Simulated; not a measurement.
**SiO2: one change and its effect**

System: SiO2 (P6₄22, 9 atoms in the cell).
Method of the first run: DFT PBE, scalar-relativistic, plane waves, PAW, no spin polarisation.

The structure derives from a Materials Project entry. Text and figures count atoms from 1; the logs count them from 0 in places.

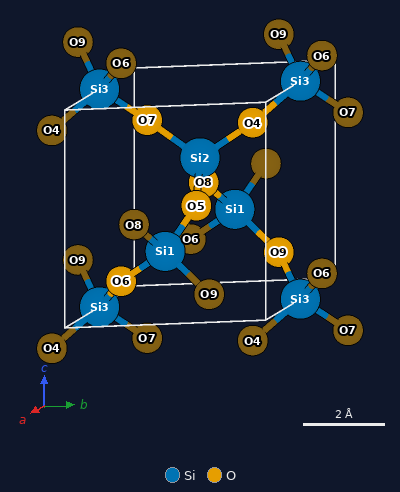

Fig. 1: The structure (ball-and-stick view of the cell of the calculation, seen slightly off an axis; neighbours outside the cell are drawn fainter; atoms are numbered from 1 in the order of the input). Near neighbours in the crystal (not all of them lie inside the picture): Si has 4 O at 1.61 Å; O has 2 Si at 1.61 Å.

**Input, the first run**
```yaml
crystal:
  lattice:
    - [5.0605222284, 0.0, 0.0]
    - [-2.5302611142, 4.3825408062, 0.0]
    - [0.0, 0.0, 5.54135331]
  atoms:
    - { symbol: Si, position: [0.0, 0.5, 0.3333333333] }
    - { symbol: Si, position: [0.5, 0.5, 0.6666666667] }
    - { symbol: Si, position: [0.5, 0.0, 0.0] }
    - { symbol: O, position: [0.58278926, 0.79139463, 0.8333333333] }
    - { symbol: O, position: [0.79139463, 0.58278926, 0.5] }
    - { symbol: O, position: [0.79139463, 0.20860537, 0.1666666667] }
    - { symbol: O, position: [0.41721074, 0.20860537, 0.8333333333] }
    - { symbol: O, position: [0.20860537, 0.41721074, 0.5] }
    - { symbol: O, position: [0.20860537, 0.79139463, 0.1666666667] }
basis:
  ecutwfc: 420
kpoints:
  mp_grid: { grid: [1, 1, 1] }
hamiltonian:
  xc: pbe
scf:
  occupations: { method: gaussian, width: 0.02 }
output:
  forces: true
  stress: true
  eigenvalues: true
```

Launched with:
```bash
dft run input.yaml --threads 2 --pin off --max-ram 5120MiB --backend cpu --events-out ev --progress --plain --runs-dir out
```

Hardware: 2 threads of Intel Xeon @ 2.50GHz (Skylake/Cascade Lake), 128 GiB of memory available, shared host.

**Output, shortened to warnings, some set-up lines, iterations and results (the first run)**
```
Basis set: ecut = 420 eV, 2449 PW (Γ), exchange–correlation on 72×72×80 points (8 copies of the dense FFT grid, shifted against one another)
Symmetry: 12 space group operations
k-points: 1
Initial density: superposition of atomic densities (neutral atoms: chi_scale 0, normalization atom), corrected by the library's trained network
[...]
SCF iter   1: F=—  HF=-5321.193543 eV  |F-HF|=—  |Δ(HF+E_count)|=         —  Δρ=7.07e-3  dr2=3.05e-2  ethr=1.77e-3  ⟨swp⟩=8.0  Hψ=171  notcnv=0
SCF iter   2: F=—  HF=-5321.189564 eV  |F-HF|=—  |Δ(HF+E_count)|=   3.98e-3  Δρ=3.48e-3  dr2=6.47e-3  ethr=6.36e-5  ⟨swp⟩=2.0  Hψ=64  notcnv=0  defer=2
SCF iter   3: F=—  HF=-5321.188876 eV  |F-HF|=—  |Δ(HF+E_count)|=   6.87e-4  Δρ=1.03e-3  dr2=1.02e-3  ethr=1.35e-5  ⟨swp⟩=2.0  Hψ=56  notcnv=0
SCF iter   4: F=—  HF=-5321.188768 eV  |F-HF|=—  |Δ(HF+E_count)|=   1.08e-4  Δρ=2.12e-4  dr2=7.23e-5  ethr=2.12e-6  ⟨swp⟩=2.0  Hψ=49  notcnv=0
SCF iter   5: F=—  HF=-5321.188746 eV  |F-HF|=—  |Δ(HF+E_count)|=   2.24e-5  Δρ=4.61e-5  dr2=3.61e-6  ethr=1.51e-7  ⟨swp⟩=3.0  Hψ=58  notcnv=0
SCF iter   6: F=—  HF=-5321.188749 eV  |F-HF|=—  |Δ(HF+E_count)|=   3.16e-6  Δρ=1.05e-5  dr2=1.65e-7  ethr=7.53e-9  ⟨swp⟩=2.0  Hψ=40  notcnv=0
SCF iter   7: F=-5321.188749 eV  HF=-5321.188749 eV  |F-HF|=3.04e-9  |Δ(HF+E_count)|=   2.44e-7  Δρ=1.36e-6  dr2=2.03e-9  ethr=2.08e-10  ⟨swp⟩=5.0  Hψ=129  notcnv=0
SCF 1 converged in 7 iterations: F = -5321.188749 eV  dr2 = 2.03e-9
SCF converged after 7 iterations
Free energy (F): -5321.188749 eV
Harris-Foulkes:  -5321.188749 eV  (|F-HF|=3.04e-9)
Internal energy: -5321.188749 eV  (E = F + TS)
E sigma→0 (E₀):  -5321.188749 eV
Fermi energy:    4.654190 eV
--- Per-component energies (eV) ---
  E_band       = -240.281940
  E_kinetic    = 1211.288430
  E_local      = -3183.896034  (includes V_loc(G=0)·N_el)
  E_nonlocal   = 361.003583
  E_hartree    = 1156.658943
  E_xc         = -612.089603
  E_vxc        = -710.415677  (∫ρ·V_xc dr)
  E_paw        = -2495.402899  (= ΣΔE_a)
  E_vpaw       = -231.595513  (= ΣTr[D̂ρ^β])
  E_aug_tail   = 0.015820  (compensation charges beyond the density's cutoff)
  E_ewald      = -1758.766989
  E_smearing   = -0.000000  (= −TS)
  E_closure    = -0.000000  (closes the sum)
  Σ components = -5321.188749   (vs F -5321.188749, Δ=0.00e0)
--- Forces (eV/Å), atoms counted from 1 ---
  atom   1  Si     0.00000000    -0.00000000    -0.00000000
  atom   2  Si     0.00000000     0.00000000     0.00000000
  atom   3  Si     0.00000000     0.00000000     0.00000000
  atom   4  O      0.76888919     0.44391838     0.00000000
  atom   5  O      0.00000000     0.88783677     0.00000000
  atom   6  O      0.76888919    -0.44391838     0.00000000
  atom   7  O     -0.76888919    -0.44391838     0.00000000
  atom   8  O      0.00000000    -0.88783677    -0.00000000
  atom   9  O     -0.76888919     0.44391838     0.00000000
  max |Σ_I F_I| component: 1.11e-16 eV/Å
--- Stress (GPa, compression-positive) ---
        5.590563       0.000000       0.000000
        0.000000       5.590563       0.000000
        0.000000      -0.000000       1.523089
  P = ⅓ Tr σ = 4.2347 GPa (42.347 kbar)
```

For the second run the input was changed thus:
```diff
-  mp_grid: { grid: [1, 1, 1] }
+  mp_grid: { grid: [3, 3, 4] }
```

How does the second run compare with the first run?

The free energy of the second run is 105.7 meV per atom lower, which measures how much it depends on this numerical setting. The gap on the mesh goes from 5.88 to 5.72 eV. The pressure goes from 4.23 to 4.98 GPa. The largest force goes from 0.888 to 0.248 eV/Å. The SCF takes 6 iterations against 7. The irreducible k-points go from 1 to 9.

**Output, shortened to warnings, some set-up lines, iterations and results (the second run)**
```
Basis set: ecut = 420 eV, 2449 PW (Γ), exchange–correlation on 72×72×80 points (8 copies of the dense FFT grid, shifted against one another)
Symmetry: 12 space group operations
k-points: 9 of 36
Initial density: superposition of atomic densities (neutral atoms: chi_scale 0, normalization atom), corrected by the library's trained network
[...]
SCF iter   1: F=—  HF=-5322.137033 eV  |F-HF|=—  |Δ(HF+E_count)|=         —  Δρ=1.57e-3  dr2=1.83e-3  ethr=1.77e-3  ⟨swp⟩=6.7  Hψ=1558  notcnv=0  defer=2
SCF iter   2: F=—  HF=-5322.139698 eV  |F-HF|=—  |Δ(HF+E_count)|=   2.67e-3  Δρ=5.83e-4  dr2=1.86e-4  ethr=3.82e-6  ⟨swp⟩=3.1  Hψ=774  notcnv=0  defer=20
SCF iter   3: F=—  HF=-5322.140109 eV  |F-HF|=—  |Δ(HF+E_count)|=   4.11e-4  Δρ=2.06e-4  dr2=3.05e-5  ethr=3.87e-7  ⟨swp⟩=3.0  Hψ=529  notcnv=0  defer=11
SCF iter   4: F=—  HF=-5322.140123 eV  |F-HF|=—  |Δ(HF+E_count)|=   1.37e-5  Δρ=3.51e-5  dr2=1.34e-6  ethr=6.35e-8  ⟨swp⟩=2.0  Hψ=460  notcnv=0  defer=11
SCF iter   5: F=—  HF=-5322.140124 eV  |F-HF|=—  |Δ(HF+E_count)|=   1.46e-6  Δρ=9.98e-6  dr2=1.11e-7  ethr=2.79e-9  ⟨swp⟩=2.9  Hψ=564  notcnv=0  defer=11
SCF iter   6: F=-5322.140124 eV  HF=-5322.140124 eV  |F-HF|=4.43e-9  |Δ(HF+E_count)|=   5.28e-8  Δρ=2.57e-6  dr2=9.48e-9  ethr=2.08e-10  ⟨swp⟩=8.8  Hψ=1242  notcnv=0
SCF 1 converged in 6 iterations: F = -5322.140124 eV  dr2 = 9.48e-9
SCF converged after 6 iterations
Free energy (F): -5322.140124 eV
Harris-Foulkes:  -5322.140124 eV  (|F-HF|=4.43e-9)
Internal energy: -5322.140124 eV  (E = F + TS)
E sigma→0 (E₀):  -5322.140124 eV
Fermi energy:    4.715428 eV
--- Per-component energies (eV) ---
  E_band       = -243.132600
  E_kinetic    = 1210.033433
  E_local      = -3181.888229  (includes V_loc(G=0)·N_el)
  E_nonlocal   = 361.106296
  E_hartree    = 1154.885056
  E_xc         = -612.916561
  E_vxc        = -711.429369  (∫ρ·V_xc dr)
  E_paw        = -2494.608834  (= ΣΔE_a)
  E_vpaw       = -230.738306  (= ΣTr[D̂ρ^β])
  E_aug_tail   = 0.015703  (compensation charges beyond the density's cutoff)
  E_ewald      = -1758.766989
  E_smearing   = -0.000000  (= −TS)
  E_closure    = 0.000000  (closes the sum)
  Σ components = -5322.140124   (vs F -5322.140124, Δ=0.00e0)
--- Forces (eV/Å), atoms counted from 1 ---
  atom   1  Si     0.00000000     0.00000000     0.00000000
  atom   2  Si     0.00000000     0.00000000     0.00000000
  atom   3  Si    -0.00000000    -0.00000000     0.00000000
  atom   4  O      0.21472994     0.12397439     0.00000000
  atom   5  O      0.00000000     0.24794878    -0.00000000
  atom   6  O      0.21472994    -0.12397439     0.00000000
  atom   7  O     -0.21472994    -0.12397439     0.00000000
  atom   8  O      0.00000000    -0.24794878     0.00000000
  atom   9  O     -0.21472994     0.12397439    -0.00000000
  max |Σ_I F_I| component: 5.55e-17 eV/Å
--- Stress (GPa, compression-positive) ---
        5.012580       0.000000       0.000000
        0.000000       5.012580       0.000000
       -0.000000       0.000000       4.919511
  P = ⅓ Tr σ = 4.9816 GPa (49.816 kbar)
```

**The two runs side by side**

| quantity | the first run | the second run |
| --- | --- | --- |
| outcome | converged | converged |
| free energy per atom (eV) | −591.2432 | −591.3489 |
| gap on the mesh (eV) | 5.88 | 5.72 |
| pressure (GPa) | 4.23 | 4.98 |
| largest force (eV/Å) | 0.888 | 0.248 |
| SCF iterations | 7 | 6 |
| irreducible k-points | 1 | 9 |
| plane waves at Γ | 2449 | 2449 |
| wall time (shared host) | 0.64 s | 2 s |

For the first run: The k-point mesh may be coarse for a cell of this size, so the results may not be converged.
